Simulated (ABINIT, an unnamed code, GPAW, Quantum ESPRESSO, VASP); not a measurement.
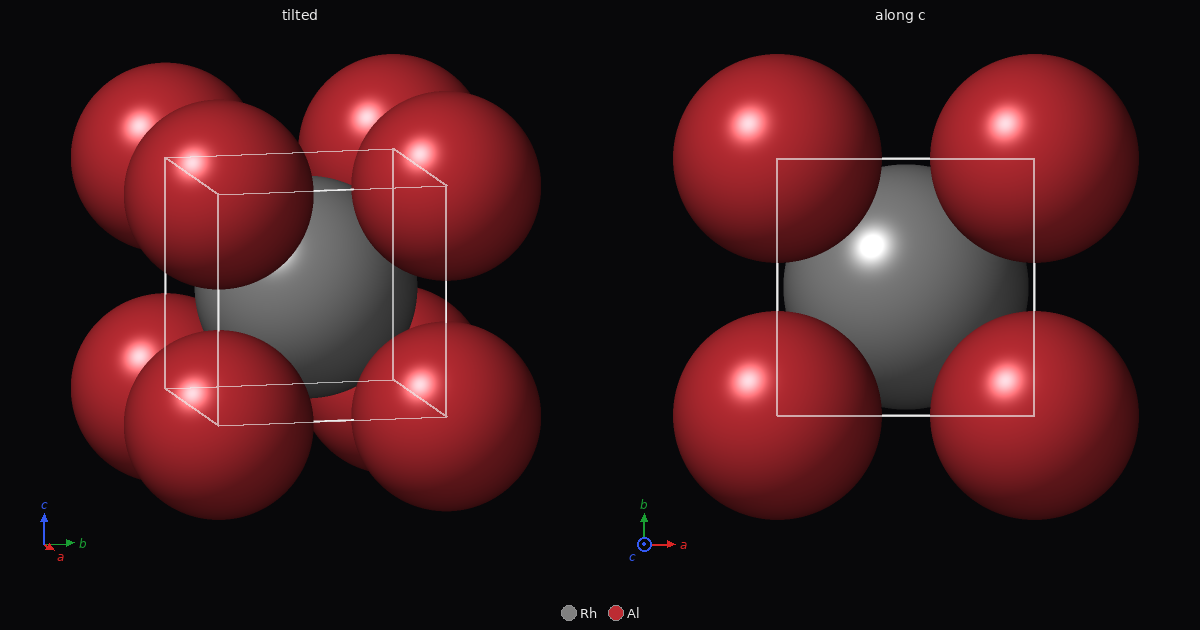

AlRh, caesium chloride (CsCl, B2) type, space group Pm-3m (No. 221), a = 2.977 Å, b = 2.977 Å, c = 2.977 Å, α = 90.00°, β = 90.00°, γ = 90.00° (13.20 Å³/atom). This space-filling model is shown slightly off an axis and along the c axis. The parallelepiped is the conventional unit cell. The cell is a structure listed in the Materials Project. It needn't be the stable form of this composition.

The cell was scaled uniformly, at fixed shape and fractional positions, in five programs or potential sets. Alike in all runs: functional PBE; k mesh 9 × 9 × 9 on the run's cell of 2 atoms; occupations fermi-dirac, width 0.05 eV; no spin polarisation; no spin-orbit coupling.

Energies from the unnamed code (unnamed-code PAW soft_1):

| volume (Å³/atom) | E − E(lowest point) (meV/atom) |
| --- | --- |
| 12.404 | 64.23 |
| 12.668 | 35.70 |
| 12.932 | 16.09 |
| 13.196 | 4.47 |
| 13.460 | 0.00 |
| 13.724 | 1.95 |
| 13.988 | 9.67 |

Question: What equilibrium volume and bulk modulus do these points give?

Answer: V0 = 13.51 Å³/atom (a0 = 3.001 Å), B0 = 195 GPa and B0′ = 4.6. V0 lies 2.4 % above the volume of the cell as given.

The same fit in all programs:

```tsv
program	V0 (Å³/atom)	a0 (Å)	B0 (GPa)	B0′
unnamed code (unnamed-code PAW soft_1)	13.51	3.001	195	4.6
GPAW (PAW data 1.2.1)	13.63	3.010	192	4.5
VASP (PBE potentials, release 64 Rh_pv, Al)	13.52	3.001	196	4.5
Quantum ESPRESSO (SSSP 1.3 efficiency)	?	?	?	?
ABINIT (JTH PAW PBE v2.0)	13.52	3.001	195	4.7
```

Question: Estimate the row of Quantum ESPRESSO (SSSP 1.3 efficiency).

Answer: V0 = 13.50 Å³/atom, a0 = 3.000 Å, B0 = 196 GPa and B0′ = 4.5. The other rows span 13.51 to 13.63 Å³/atom and 192 to 196 GPa.

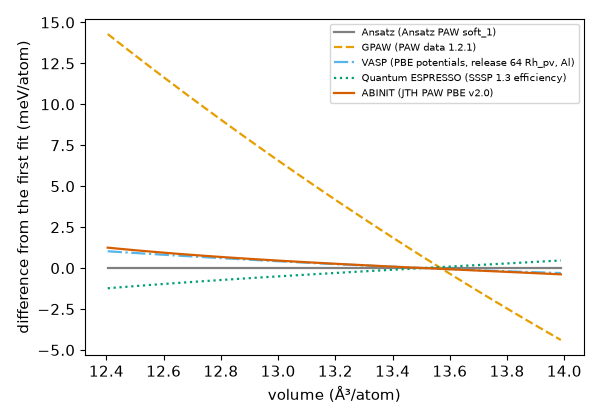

Each fitted curve, counted from its own minimum, less that of the unnamed code (unnamed-code PAW soft_1). With one functional throughout, the spread comes from potentials, basis sets and numerical settings; B0′ is uncertain by a few tenths over so narrow a range.

How long it took:

- unnamed code: 7.9 s of wall time on 1 thread of an Intel Xeon at 2.3 GHz.
- GPAW: on 1 thread of an Arm Neoverse V1, started by `OMP_NUM_THREADS=1 python run.py`.
- VASP: on 1 core of an Intel Xeon Platinum 8488C (Sapphire Rapids), started by `mpirun -np 1 vasp_std > vasp.out`.
- Quantum ESPRESSO: on 1 thread of an Arm Neoverse V2, started by `OMP_NUM_THREADS=1 pw.x -in pw.in > pw.out`.
- ABINIT: on 1 thread of an Arm Neoverse V1, started by `abinit run.abi > log 2>&1`.

A single run on a host shared with other jobs, which can slow it, covers the whole scan over volumes. The unnamed code was a development build. The version of Quantum ESPRESSO was 7.5.
